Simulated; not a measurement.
# Run report: SiO2, geometry relaxation (part 2 of 2)

The same run, continued: SiO2 (P6₅22, 18 atoms in the cell); DFT LDA, scalar-relativistic, plane waves, PAW, no spin polarisation; cutoff 420 eV, 6×6×4 k-mesh, Gaussian smearing of 0.02 eV. The structure derives from a Materials Project entry. It belongs to a series of runs on one base structure; here: volume × 1.10, shape and atoms relaxed.

Geometry of the input (Å; fractional positions):
```
7.4883  0.0000  0.0000
-3.7442  6.4851  0.0000
0.0000  0.0000  7.2615
Si 0.5313  0.7656  0.4167
Si 0.4687  0.2344  0.9167
Si 0.2344  0.4687  0.7500
Si 0.7656  0.2344  0.5833
Si 0.7656  0.5313  0.2500
Si 0.2344  0.7656  0.0833
O  0.6142  0.3858  0.0833
O  0.0000  0.6765  0.1667
O  0.7716  0.3858  0.4167
O  0.6765  0.6765  0.3333
O  0.3235  0.3235  0.8333
O  0.6142  0.2284  0.7500
O  0.2284  0.6142  0.9167
O  0.3235  0.0000  0.0000
O  -0.0000  0.3235  0.6667
O  0.3858  0.7716  0.2500
O  0.3858  0.6142  0.5833
O  0.6765  0.0000  0.5000
```

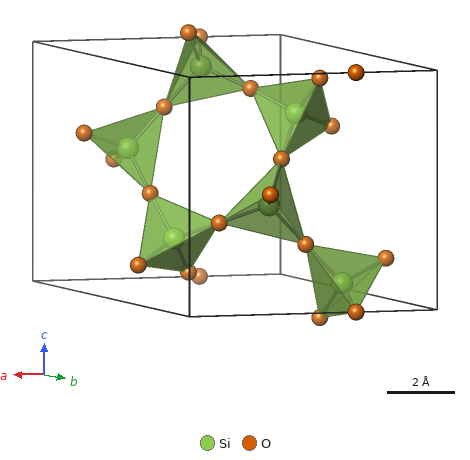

Fig. 1: The geometry at step 3 of the log (polyhedral view of the cell of the calculation, seen at an oblique angle; polyhedra are completed across the faces of the cell).

### Output, continued
```
--- Forces (eV/Å), atoms counted from 1 ---
  atom   1  Si    -0.00498148    -0.00287606    -0.00000000
  atom   2  Si     0.00498148     0.00287606    -0.00000000
  atom   3  Si    -0.00000000     0.00575212     0.00000000
  atom   4  Si    -0.00498148     0.00287606     0.00000000
  atom   5  Si     0.00000000    -0.00575212    -0.00000000
  atom   6  Si     0.00498148    -0.00287606     0.00000000
  atom   7  O     -0.00347767     0.00200783    -0.00000000
  atom   8  O      0.00074919    -0.00129763    -0.00000000
  atom   9  O      0.00347767     0.00200783     0.00000000
  atom  10  O     -0.00074919    -0.00129763     0.00000000
  atom  11  O      0.00074919     0.00129763     0.00000000
  atom  12  O      0.00000000    -0.00401567    -0.00000000
  atom  13  O     -0.00347767    -0.00200783     0.00000000
  atom  14  O      0.00149838     0.00000000     0.00000000
  atom  15  O     -0.00074919     0.00129763    -0.00000000
  atom  16  O     -0.00000000     0.00401567     0.00000000
  atom  17  O      0.00347767    -0.00200783    -0.00000000
  atom  18  O     -0.00149838    -0.00000000    -0.00000000
  max |Σ_I F_I| component: 2.78e-18 eV/Å
--- Stress (GPa, compression-positive) ---
      -10.554671      -0.000000       0.000000
       -0.000000     -10.554671       0.000000
        0.000000       0.000000     -10.570941
  P = ⅓ Tr σ = -10.5601 GPa (-105.601 kbar)
--- Band table (eV; the first three rows and the last of 21) ---
  k-point 0: bands = ["-19.9427", "-19.1370", "-19.1160", "-19.1160", "-18.6437", "-18.6437", "-18.0623", "-18.0535", "-18.0535", "-18.0237", "-18.0237", "-17.9791", "-9.8721", "-9.8721", "-8.8129", "-8.8129", "-8.7706", "-6.9516", "-6.8181", "-6.8181", "-6.4797", "-6.4797", "-6.4651", "-6.2852", "-3.9899", "-3.9899", "-3.8061", "-3.8061", "-3.7540", "-3.5636", "-3.1153", "-3.0776", "-3.0776", "-3.0342", "-2.9438", "-2.8436", "-2.8436", "-2.6584", "-2.6584", "-2.6462", "-2.6462", "-1.7355", "-1.6263", "-1.6263", "-1.6069", "-1.5344", "-1.5125", "-1.5125", "3.9039", "6.4734", "6.7782", "6.7782", "6.8876", "7.0830", "7.0830", "7.8110", "7.8110", "8.3231", "8.4613", "8.4613", "8.7673", "8.7673", "8.9286", "9.1179", "9.2082", "9.4691"]
  k-point 1: bands = ["-19.8806", "-19.4327", "-19.0914", "-18.8171", "-18.7992", "-18.5630", "-18.0627", "-18.0587", "-18.0549", "-18.0457", "-18.0033", "-17.9815", "-10.0110", "-9.5441", "-9.4448", "-8.8769", "-8.1085", "-7.0871", "-6.8241", "-6.7076", "-6.5933", "-6.4593", "-6.4365", "-6.3576", "-4.0278", "-3.8901", "-3.8495", "-3.7820", "-3.7761", "-3.5643", "-3.1406", "-3.1016", "-3.0823", "-3.0227", "-2.9381", "-2.9131", "-2.8445", "-2.8443", "-2.6380", "-2.4191", "-2.3697", "-1.9704", "-1.7431", "-1.7015", "-1.6723", "-1.4795", "-1.4625", "-1.4064", "4.2024", "5.9236", "6.6238", "6.8736", "7.0871", "7.2756", "7.7018", "7.7503", "7.9804", "8.1756", "8.3267", "8.5135", "8.6009", "8.6449", "8.6680", "8.7098", "8.9011", "9.0029"]
  k-point 2: bands = ["-19.7023", "-19.7023", "-18.9669", "-18.9669", "-18.6146", "-18.6146", "-18.0624", "-18.0624", "-18.0580", "-18.0580", "-17.9891", "-17.9891", "-9.8703", "-9.8703", "-9.1661", "-9.1661", "-7.4901", "-7.4901", "-6.7327", "-6.7327", "-6.5291", "-6.5291", "-6.4438", "-6.4438", "-3.9786", "-3.9786", "-3.7987", "-3.7987", "-3.6526", "-3.6526", "-3.1869", "-3.1869", "-3.0402", "-3.0402", "-2.9007", "-2.9007", "-2.8968", "-2.8968", "-2.4155", "-2.4155", "-2.0638", "-2.0638", "-1.9709", "-1.9709", "-1.5457", "-1.5457", "-1.3863", "-1.3863", "4.9661", "4.9661", "6.8482", "6.8482", "7.5509", "7.5509", "7.8300", "7.8300", "8.0653", "8.0653", "8.2091", "8.2091", "8.2880", "8.2880", "8.3965", "8.3965", "8.9492", "8.9492"]
  k-point 20: bands = ["-19.5047", "-19.5047", "-19.3685", "-19.3685", "-18.4024", "-18.4024", "-18.0614", "-18.0614", "-18.0318", "-18.0318", "-18.0067", "-18.0067", "-10.3306", "-10.3306", "-8.2585", "-8.2585", "-7.8441", "-7.8441", "-6.6501", "-6.6501", "-6.6298", "-6.6298", "-6.5070", "-6.5070", "-4.0730", "-4.0730", "-3.7959", "-3.7959", "-3.5979", "-3.5979", "-3.2998", "-3.2998", "-2.9498", "-2.9498", "-2.9186", "-2.9186", "-2.7310", "-2.7310", "-2.6162", "-2.6162", "-2.5371", "-2.5371", "-1.5409", "-1.5409", "-1.4402", "-1.4402", "-1.3361", "-1.3361", "5.8262", "5.8262", "6.2677", "6.2677", "6.5563", "6.5563", "7.5570", "7.5570", "7.7196", "7.7196", "8.0733", "8.0733", "8.6087", "8.6087", "8.9958", "8.9958", "9.2389", "9.2389"]
--- Relaxed structure (3 steps of the walk, 3 accepted, 1 SCFs on fresh bases) ---
  F+E_penalty+E_count = -10334.75892795 eV   max|allowed force component| = 5.752e-3 eV/Å   (the final SCF, on the basis selected at the relaxed cell)
  cell:  # Å, volume = 352.6348 Å³
    - [7.480909227062942, 2.744315157021901e-19, 4.082689319045416e-33]
    - [-3.740454613531471, 6.478657434041917, 4.0269350244241514e-32]
    - [3.959024113687711e-33, 4.7376321893796265e-32, 7.27588436386902]
  atoms:
    - { symbol: Si, position: [0.5299381317795631, 0.7649690658897815, 0.41666666666666663] }
    - { symbol: Si, position: [0.4700618682204369, 0.2350309341102185, 0.9166666666666666] }
    - { symbol: Si, position: [0.2350309341102185, 0.470061868220437, 0.75] }
    - { symbol: Si, position: [0.7649690658897816, 0.2350309341102185, 0.5833333333333334] }
    - { symbol: Si, position: [0.7649690658897816, 0.5299381317795633, 0.25] }
    - { symbol: Si, position: [0.23503093411021841, 0.7649690658897815, 0.08333333333333334] }
    - { symbol: O, position: [0.6150272475558233, 0.3849727524441769, 0.08333333333333334] }
    - { symbol: O, position: [5.551115123125783e-17, 0.6729095579226246, 0.16666666666666666] }
    - { symbol: O, position: [0.7699455048883534, 0.3849727524441769, 0.41666666666666663] }
    - { symbol: O, position: [0.6729095579226245, 0.6729095579226246, 0.33333333333333337] }
    - { symbol: O, position: [0.3270904420773755, 0.3270904420773755, 0.8333333333333334] }
    - { symbol: O, position: [0.6150272475558233, 0.23005449511164655, 0.75] }
    - { symbol: O, position: [0.23005449511164655, 0.6150272475558234, 0.9166666666666666] }
    - { symbol: O, position: [0.3270904420773754, -5.601372957807147e-20, -3.4786220593139152e-34] }
    - { symbol: O, position: [2.775557561562891e-17, 0.3270904420773755, 0.6666666666666666] }
    - { symbol: O, position: [0.3849727524441769, 0.7699455048883538, 0.25] }
    - { symbol: O, position: [0.38497275244417684, 0.6150272475558234, 0.5833333333333334] }
    - { symbol: O, position: [0.6729095579226245, 9.93929090684411e-20, 0.5] }
```

### Trajectory as extended XYZ (Å, eV, eV/Å), 4 frames, from step=1 to step=4
```
18
Lattice="7.4883 0.0000 0.0000 -3.7442 6.4851 0.0000 0.0000 0.0000 7.2615" Properties=species:S:1:pos:R:3:forces:R:3 step=1 energy=-10334.74532 pressure_GPa=-10.88
Si    1.1116    4.9652    3.0256   -0.0473  -0.0273   0.0000
Si    2.6325    1.5199    6.6564    0.0473   0.0273   0.0000
Si    0.0000    3.0398    5.4461    0.0000   0.0546   0.0000
Si    4.8558    1.5199    4.2359   -0.0473   0.0273   0.0000
Si    3.7442    3.4453    1.8154    0.0000  -0.0546   0.0000
Si   -1.1116    4.9652    0.6051    0.0473  -0.0273   0.0000
O     3.1547    2.5020    0.6051    0.0224  -0.0129   0.0000
O    -2.5331    4.3875    1.2102    0.0735  -0.1273   0.0000
O     4.3337    2.5020    3.0256   -0.0224  -0.0129   0.0000
O     2.5331    4.3875    2.4205   -0.0735  -0.1273   0.0000
O     1.2111    2.0976    6.0512    0.0735   0.1273   0.0000
O     3.7442    1.4810    5.4461    0.0000   0.0258   0.0000
O    -0.5895    3.9830    6.6564    0.0224   0.0129   0.0000
O     2.4221    0.0000    0.0000    0.1469   0.0000   0.0000
O    -1.2111    2.0976    4.8410   -0.0735   0.1273   0.0000
O     0.0000    5.0041    1.8154    0.0000  -0.0258   0.0000
O     0.5895    3.9830    4.2359   -0.0224   0.0129   0.0000
O     5.0662    0.0000    3.6307   -0.1469   0.0000   0.0000
18
Lattice="7.4863 0.0000 0.0000 -3.7432 6.4834 0.0000 0.0000 0.0000 7.2653" Properties=species:S:1:pos:R:3:forces:R:3 step=2 energy=-10334.75135 pressure_GPa=-10.80
Si    1.1089    4.9624    3.0272   -0.0081  -0.0047   0.0000
Si    2.6343    1.5209    6.6599    0.0081   0.0047   0.0000
Si    0.0000    3.0418    5.4490    0.0000   0.0094   0.0000
Si    4.8520    1.5209    4.2381   -0.0081   0.0047   0.0000
Si    3.7432    3.4415    1.8163    0.0000  -0.0094   0.0000
Si   -1.1089    4.9624    0.6054    0.0081  -0.0047   0.0000
O     3.1564    2.4999    0.6054    0.0170  -0.0098   0.0000
O    -2.5292    4.3807    1.2109    0.0597  -0.1034   0.0000
O     4.3300    2.4999    3.0272   -0.0170  -0.0098   0.0000
O     2.5292    4.3807    2.4218   -0.0597  -0.1034   0.0000
O     1.2140    2.1027    6.0544    0.0597   0.1034   0.0000
O     3.7432    1.4835    5.4490    0.0000   0.0197   0.0000
O    -0.5868    3.9835    6.6599    0.0170   0.0098   0.0000
O     2.4280    0.0000    0.0000    0.1194   0.0000   0.0000
O    -1.2140    2.1027    4.8435   -0.0597   0.1034   0.0000
O     0.0000    4.9998    1.8163    0.0000  -0.0197   0.0000
O     0.5868    3.9835    4.2381   -0.0170   0.0098   0.0000
O     5.0584    0.0000    3.6327   -0.1194   0.0000   0.0000
18
Lattice="7.4809 0.0000 0.0000 -3.7405 6.4787 0.0000 0.0000 0.0000 7.2759" Properties=species:S:1:pos:R:3:forces:R:3 step=3 energy=-10334.75934 pressure_GPa=-10.56
Si    1.1031    4.9560    3.0316   -0.0050  -0.0029   0.0000
Si    2.6374    1.5227    6.6696    0.0050   0.0029   0.0000
Si    0.0000    3.0454    5.4569    0.0000   0.0058   0.0000
Si    4.8435    1.5227    4.2443   -0.0050   0.0029   0.0000
Si    3.7405    3.4333    1.8190    0.0000  -0.0058   0.0000
Si   -1.1031    4.9560    0.6063    0.0050  -0.0029   0.0000
O     3.1610    2.4941    0.6063   -0.0035   0.0020   0.0000
O    -2.5170    4.3596    1.2126    0.0007  -0.0013   0.0000
O     4.3199    2.4941    3.0316    0.0035   0.0020   0.0000
O     2.5170    4.3596    2.4253   -0.0007  -0.0013   0.0000
O     1.2235    2.1191    6.0632    0.0007   0.0013   0.0000
O     3.7405    1.4904    5.4569    0.0000  -0.0040   0.0000
O    -0.5795    3.9846    6.6696   -0.0035  -0.0020   0.0000
O     2.4469    0.0000    0.0000    0.0015   0.0000   0.0000
O    -1.2235    2.1191    4.8506   -0.0007   0.0013   0.0000
O     0.0000    4.9882    1.8190    0.0000   0.0040   0.0000
O     0.5795    3.9846    4.2443    0.0035  -0.0020   0.0000
O     5.0340    0.0000    3.6379   -0.0015   0.0000   0.0000
18
Lattice="7.4809 0.0000 0.0000 -3.7405 6.4787 0.0000 0.0000 0.0000 7.2759" Properties=species:S:1:pos:R:3:forces:R:3 step=4 energy=-10334.75893 pressure_GPa=-10.56
Si    1.1031    4.9560    3.0316   -0.0050  -0.0029   0.0000
Si    2.6374    1.5227    6.6696    0.0050   0.0029   0.0000
Si    0.0000    3.0454    5.4569    0.0000   0.0058   0.0000
Si    4.8435    1.5227    4.2443   -0.0050   0.0029   0.0000
Si    3.7405    3.4333    1.8190    0.0000  -0.0058   0.0000
Si   -1.1031    4.9560    0.6063    0.0050  -0.0029   0.0000
O     3.1610    2.4941    0.6063   -0.0035   0.0020   0.0000
O    -2.5170    4.3596    1.2126    0.0007  -0.0013   0.0000
O     4.3199    2.4941    3.0316    0.0035   0.0020   0.0000
O     2.5170    4.3596    2.4253   -0.0007  -0.0013   0.0000
O     1.2235    2.1191    6.0632    0.0007   0.0013   0.0000
O     3.7405    1.4904    5.4569    0.0000  -0.0040   0.0000
O    -0.5795    3.9846    6.6696   -0.0035  -0.0020   0.0000
O     2.4469    0.0000    0.0000    0.0015   0.0000   0.0000
O    -1.2235    2.1191    4.8506   -0.0007   0.0013   0.0000
O     0.0000    4.9882    1.8190    0.0000   0.0040   0.0000
O     0.5795    3.9846    4.2443    0.0035  -0.0020   0.0000
O     5.0340    0.0000    3.6379   -0.0015   0.0000   0.0000
```

### Summary

```tsv
quantity	value
outcome	converged
space group (tolerance 0.01 Å)	P6₅22 (179)
electrons treated	96
free energy	−10334.7589 eV
Fermi energy	1.291 eV
gap on the k-point mesh	5.23 eV
pressure	−10.56 GPa
final volume	352.63 Å³
largest force (length of the vector) at the end	0.006 eV/Å
final cell	a = 7.481 Å, b = 7.481 Å, c = 7.276 Å, α = 90.00°, β = 90.00°, γ = 120.00°
wall time	90 s (CPU time 5.6 min)
peak memory	0.99 GiB
```

### Remarks

The cell is under a tension of 10.6 GPa at this level, so it is not at its volume of zero pressure.

Hardware used: 4 threads of Intel Xeon at 2.5 GHz (Skylake/Cascade Lake). The host was shared, and the program was a development build.
